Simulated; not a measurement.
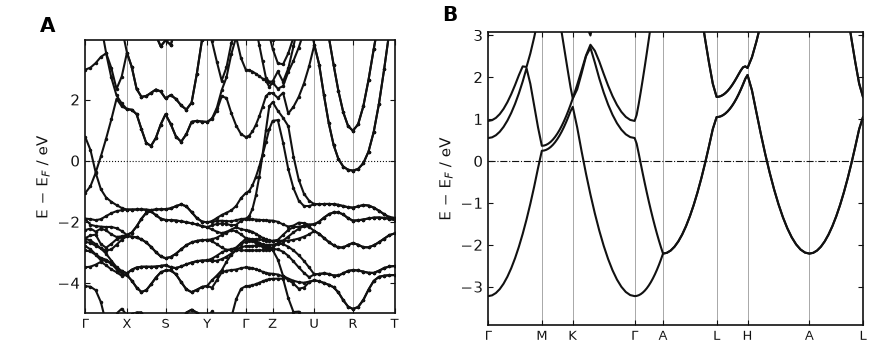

Two computed band structures (energies from the Fermi level, put mid-gap where there is a gap).

Match each plot to its system.
1. SiNi, space group Pmmn, 4 atoms in the cell; PBE, the program
2. Na, space group P6_3/mmc, 2 atoms in the cell; PBEsol, the program

A is 1 (SiNi: metal, path Γ–X–S–Y–Γ–Z–U–R–T); B is 2 (Na: metal, path Γ–M–K–Γ–A–L–H–A–L).

Run times: of two timed runs behind this, the shorter took 11 s of wall time and the longer 80 s, on one thread of Intel Xeon 6975P-C (Granite Rapids). Shared hosts; development build.
